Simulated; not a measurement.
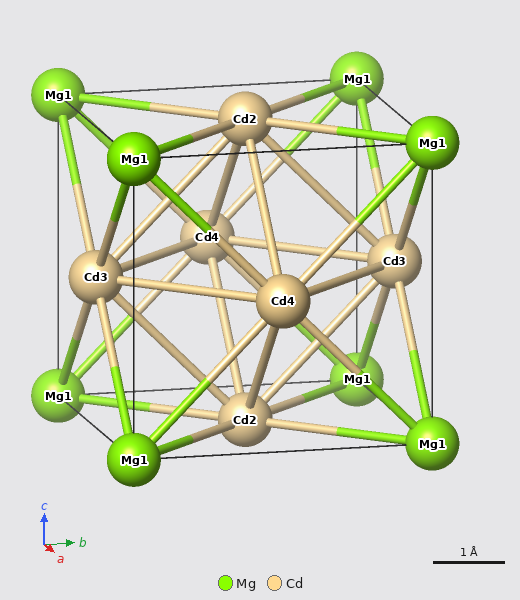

Reference structure: a symmetric starting cell of MgCd₃. Style: ball-and-stick. Shown: the cell of the calculation, slightly off an axis.

Level of theory: DFT PBE, scalar-relativistic, plane waves, PAW. Set-up: plane-wave cutoff 420 eV; k-point mesh 9 × 9 × 9; occupations gaussian; smearing width 0.1 eV; no spin polarisation.

Now this is done to it. The cell is strained by +0.7 % along [1 −1 1] and +6.7 % across it (volume +14.6 %), the atoms keeping their fractional coordinates. No relaxation follows. The starting cell wasn't computed here and needn't be at equilibrium, so the pressure needn't be due to the change alone.

The input:
```yaml
crystal:
  lattice:
    - [4.6006673879, 0.0878996444, -0.0878996444]
    - [0.0878996444, 4.6006673879, 0.0878996444]
    - [-0.0878996444, 0.0878996444, 4.6006673879]
  atoms:
    - { symbol: Mg, position: [0.0, 0.0, 0.0] }
    - { symbol: Cd, position: [0.5, 0.5, 0.0] }
    - { symbol: Cd, position: [0.5, 0.0, 0.5] }
    - { symbol: Cd, position: [0.0, 0.5, 0.5] }
basis:
  ecutwfc: 420
kpoints:
  mp_grid: { grid: [9, 9, 9] }
hamiltonian:
  xc: pbe
scf:
  occupations: { method: gaussian, width: 0.1 }
output:
  forces: true
  stress: true
  eigenvalues: true
```

Launched with:
```bash
dft run input.yaml --threads 1 --pin off --max-ram 1331MiB --backend cpu --events-out ev --progress --plain --runs-dir out
```

What does the calculation give for the changed structure?

Answer. Among the bonded contacts that change: Cd–Mg 3.108 → 3.192 to 3.315 Å, Cd–Cd 3.108 → 3.192 to 3.315 Å. The space group (tolerance 0.01 Å) goes from Pm-3m (No. 221) to R-3m (No. 166). The pressure is −3.0 GPa (not all of it need come from the change, since the unchanged cell can be under pressure at this level too). The principal stresses (compression positive) are −2.7 GPa along [1 −1 1] and −3.1 GPa across it. All forces vanish by symmetry.

The changed structure in the same view:

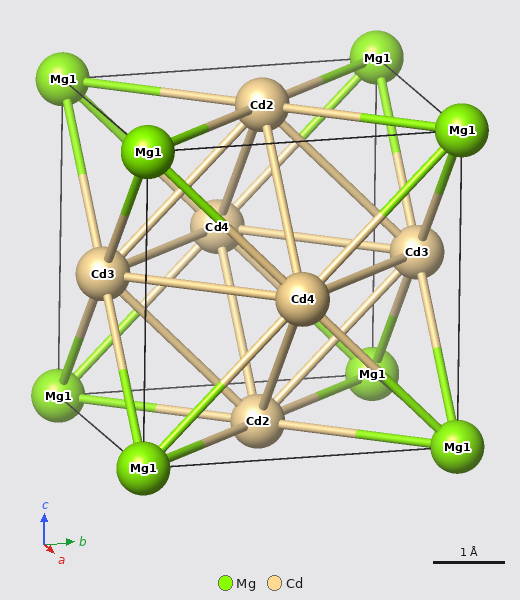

The PBE single point behind this (4 atoms in its input) took 29 s of wall time on one thread (processor not recorded). The program was a development build.
